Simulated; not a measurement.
# Ti: a changed input and its effect

System: Ti (Im-3m, 1 atom in the cell).
Method of the first run: DFT PBE, scalar-relativistic, plane waves, PAW, no spin polarisation.

The structure derives from an entry of the Crystallography Open Database. Text and figures count atoms from 1; the logs count them from 0 in places.

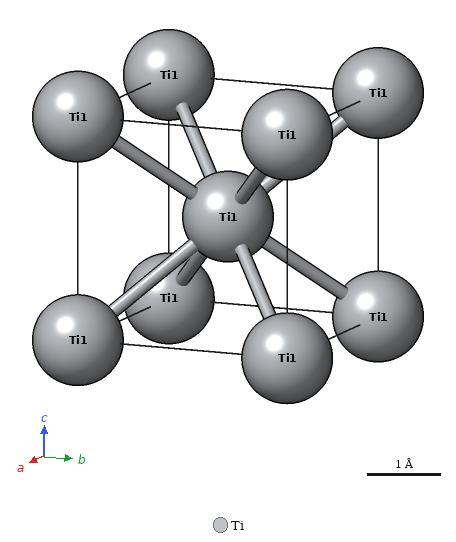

**Figure 1.** The structure (ball-and-stick view of the cell 2 times as large as that of the calculation, set on its symmetry axes, seen slightly off an axis; atoms are numbered from 1 in the order of the input). Near neighbours in the crystal (not all of them lie inside the picture): Ti has 8 Ti at 2.73 Å.

**Input, the first run**
```yaml
crystal:
  lattice:
    - [-1.57739484, 1.57739484, 1.57739484]
    - [1.57739484, -1.57739484, 1.57739484]
    - [1.57739484, 1.57739484, -1.57739484]
  atoms:
    - { symbol: Ti, position: [0.0, 0.0, 0.0] }
basis:
  ecutwfc: 420
kpoints:
  mp_grid: { grid: [18, 18, 18] }
hamiltonian:
  xc: pbe
scf:
  occupations: { method: gaussian, width: 0.1 }
output:
  forces: true
  stress: true
  eigenvalues: true
```

Hardware: 1 thread of an Arm (aarch64) CPU, shared host.

**Output, shortened to warnings, some set-up lines, iterations and results (the first run)**
```
Basis set: ecut = 420 eV, 321 PW (Γ), exchange–correlation on 40×40×40 points (8 copies of the dense FFT grid, shifted against one another)
Symmetry: 48 space group operations
k-points: 195 of 5832
Initial density: superposition of atomic densities (neutral atoms: chi_scale 0, normalization atom), corrected by the library's trained network
[...]
SCF iter   1: F=—  HF=-2499.508372 eV  |F-HF|=—  |Δ(HF+E_count)|=         —  Δρ=2.29e-3  dr2=5.41e-4  ethr=1.77e-3  ⟨swp⟩=4.4  Hψ=10208  notcnv=0
SCF iter   2: F=—  HF=-2499.508183 eV  |F-HF|=—  |Δ(HF+E_count)|=   1.90e-4  Δρ=1.13e-3  dr2=6.48e-5  ethr=4.51e-6  ⟨swp⟩=2.0  Hψ=4587  notcnv=0
SCF iter   3: F=—  HF=-2499.508183 eV  |F-HF|=—  |Δ(HF+E_count)|=   3.96e-7  Δρ=5.29e-4  dr2=8.57e-6  ethr=5.40e-7  ⟨swp⟩=2.1  Hψ=2814  notcnv=0
SCF iter   4: F=—  HF=-2499.508195 eV  |F-HF|=—  |Δ(HF+E_count)|=   1.25e-5  Δρ=1.41e-4  dr2=7.79e-7  ethr=7.14e-8  ⟨swp⟩=2.2  Hψ=2251  notcnv=0
SCF iter   5: F=-2499.508196 eV  HF=-2499.508196 eV  |F-HF|=7.11e-9  |Δ(HF+E_count)|=   8.91e-7  Δρ=1.85e-5  dr2=2.11e-8  ethr=6.49e-9  ⟨swp⟩=2.0  Hψ=2295  notcnv=0
SCF iter   6: F=-2499.508196 eV  HF=-2499.508196 eV  |F-HF|=1.59e-11  |Δ(HF+E_count)|=   1.28e-8  Δρ=1.30e-6  dr2=1.29e-10  ethr=1.76e-10  ⟨swp⟩=2.2  Hψ=6149  notcnv=0
SCF 1 converged in 6 iterations: F = -2499.508196 eV  dr2 = 1.29e-10
SCF converged after 6 iterations
Free energy (F): -2499.508196 eV
Harris-Foulkes:  -2499.508196 eV  (|F-HF|=1.59e-11)
Internal energy: -2499.497563 eV  (E = F + TS)
E sigma→0 (E₀):  -2499.502880 eV
Entropy (-TS):   -0.010633 eV (-10.633 meV/atom)
Fermi energy:    14.767792 eV
--- Per-component energies (eV) ---
  E_band       = -135.494906
  E_kinetic    = 275.532158
  E_local      = -757.736751  (includes V_loc(G=0)·N_el)
  E_nonlocal   = 8.721659
  E_hartree    = 316.540848
  E_xc         = -98.306675
  E_vxc        = -123.084524  (∫ρ·V_xc dr)
  E_paw        = -1048.269240  (= ΣΔE_a)
  E_vpaw       = -172.008927  (= ΣTr[D̂ρ^β])
  E_aug_tail   = 0.000115  (compensation charges beyond the density's cutoff)
  E_ewald      = -1195.979678
  E_smearing   = -0.010633  (= −TS)
  E_closure    = 0.000000  (closes the sum)
  Σ components = -2499.508196   (vs F -2499.508196, Δ=0.00e0)
--- Forces (eV/Å), atoms counted from 1 ---
  atom   1  Ti    -0.00000000     0.00000000    -0.00000000
  max |Σ_I F_I| component: 3.70e-32 eV/Å
--- Stress (GPa, compression-positive) ---
       11.769345       0.000000       0.000000
       -0.000000      11.769345      -0.000000
       -0.000000      -0.000000      11.769345
  P = ⅓ Tr σ = 11.7693 GPa (117.693 kbar)
```

For the second run the input was changed thus:
```diff
-    - [-1.57739484, 1.57739484, 1.57739484]
-    - [1.57739484, -1.57739484, 1.57739484]
-    - [1.57739484, 1.57739484, -1.57739484]
+    - [-1.71537012, 1.71537012, 1.71537012]
+    - [1.71537012, -1.71537012, 1.71537012]
+    - [1.71537012, 1.71537012, -1.71537012]
-  xc: pbe
+  xc: pbesol
```

Predict how the results change.

The total energies belong to different methods, so their difference says nothing on which is more stable or more accurate. The pressure goes from 11.77 to −15.99 GPa. The volume per atom goes from 15.70 to 20.19 Å³. The functional changes from PBE to PBEsol. The number of SCF iterations is the same. The plane waves at Γ go from 321 to 381.

**Output, shortened to warnings, some set-up lines, iterations and results (the second run)**
```
Basis set: ecut = 420 eV, 381 PW (Γ), exchange–correlation on 40×40×40 points (8 copies of the dense FFT grid, shifted against one another)
Symmetry: 48 space group operations
k-points: 195 of 5832
Initial density: superposition of atomic densities (neutral atoms: chi_scale 0, normalization atom), corrected by the library's trained network
[...]
SCF iter   1: F=—  HF=-2473.587155 eV  |F-HF|=—  |Δ(HF+E_count)|=         —  Δρ=4.44e-3  dr2=2.48e-3  ethr=1.77e-3  ⟨swp⟩=4.5  Hψ=10549  notcnv=0
SCF iter   2: F=—  HF=-2473.586226 eV  |F-HF|=—  |Δ(HF+E_count)|=   9.28e-4  Δρ=1.54e-3  dr2=5.38e-4  ethr=2.07e-5  ⟨swp⟩=3.0  Hψ=5292  notcnv=0  defer=19
SCF iter   3: F=—  HF=-2473.586118 eV  |F-HF|=—  |Δ(HF+E_count)|=   1.09e-4  Δρ=7.91e-4  dr2=6.18e-5  ethr=4.48e-6  ⟨swp⟩=2.2  Hψ=2570  notcnv=0  defer=19
SCF iter   4: F=—  HF=-2473.586117 eV  |F-HF|=—  |Δ(HF+E_count)|=   3.74e-7  Δρ=1.25e-4  dr2=1.72e-6  ethr=5.15e-7  ⟨swp⟩=2.0  Hψ=2956  notcnv=0  defer=19
SCF iter   5: F=-2473.586117 eV  HF=-2473.586117 eV  |F-HF|=4.64e-9  |Δ(HF+E_count)|=   2.57e-7  Δρ=1.01e-5  dr2=1.25e-8  ethr=1.44e-8  ⟨swp⟩=1.0  Hψ=1931  notcnv=0  defer=19
SCF iter   6: F=-2473.586117 eV  HF=-2473.586117 eV  |F-HF|=5.22e-10  |Δ(HF+E_count)|=   1.20e-9  Δρ=1.83e-6  dr2=6.54e-10  ethr=1.04e-10  ⟨swp⟩=1.9  Hψ=6116  notcnv=0
SCF 1 converged in 6 iterations: F = -2473.586117 eV  dr2 = 6.54e-10
SCF converged after 6 iterations
Free energy (F): -2473.586117 eV
Harris-Foulkes:  -2473.586117 eV  (|F-HF|=5.22e-10)
Internal energy: -2473.572550 eV  (E = F + TS)
E sigma→0 (E₀):  -2473.579334 eV
Entropy (-TS):   -0.013567 eV (-13.567 meV/atom)
Fermi energy:    10.820005 eV
--- Per-component energies (eV) ---
  E_band       = -185.409402
  E_kinetic    = 268.682775
  E_local      = -895.390146  (includes V_loc(G=0)·N_el)
  E_nonlocal   = 9.534941
  E_hartree    = 360.580963
  E_xc         = -95.209296
  E_vxc        = -119.513051  (∫ρ·V_xc dr)
  E_paw        = -1022.129877  (= ΣΔE_a)
  E_vpaw       = -169.886936  (= ΣTr[D̂ρ^β])
  E_aug_tail   = 0.000119  (compensation charges beyond the density's cutoff)
  E_ewald      = -1099.781412
  E_core_change = 0.139384  (= ΣΔE_core)
  E_smearing   = -0.013567  (= −TS)
  E_closure    = 0.000000  (closes the sum)
  Σ components = -2473.586117   (vs F -2473.586117, Δ=0.00e0)
--- Forces (eV/Å), atoms counted from 1 ---
  atom   1  Ti    -0.00000000    -0.00000000     0.00000000
  max |Σ_I F_I| component: 8.83e-32 eV/Å
--- Stress (GPa, compression-positive) ---
      -15.994312      -0.000000      -0.000000
       -0.000000     -15.994312      -0.000000
       -0.000000      -0.000000     -15.994312
  P = ⅓ Tr σ = -15.9943 GPa (-159.943 kbar)
```

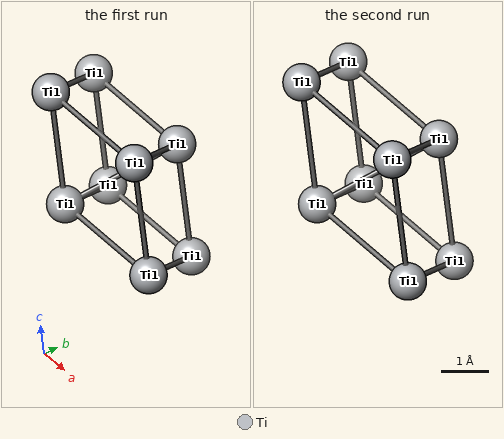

**Figure 2.** The two input geometries at one scale (ball-and-stick view of the cell of the calculation, seen slightly off an axis). The atoms keep their places relative to the cell (all moves are under 0.005 Å). Cell: a = b = c 2.732 → 2.971 Å (+8.7 %). Volume +28.6 %. Among the contacts that change: Ti1–Ti1 2.732 → 2.971 Å.

**The two runs side by side**

| quantity | the first run | the second run |
| --- | --- | --- |
| outcome | converged | converged |
| free energy per atom (eV) | −2499.5082 | −2473.5861 |
| energy per atom, smearing taken to zero (eV) | −2499.5029 | −2473.5793 |
| gap on the mesh (eV) | 0.00 | 0.00 |
| pressure (GPa) | 11.77 | −15.99 |
| volume per atom (Å³) | 15.70 | 20.19 |
| largest force (eV/Å) | 0.000 | 0.000 |
| SCF iterations | 6 | 6 |
| irreducible k-points | 195 | 195 |
| plane waves at Γ | 321 | 381 |
| wall time (shared host) | 1.8 s | 2.3 s |

For the first run: The cell is under a pressure of 11.8 GPa at this level, so it is not at its equilibrium volume. For the second run: The cell is under a tension of 16.0 GPa at this level, so it is not at its equilibrium volume.
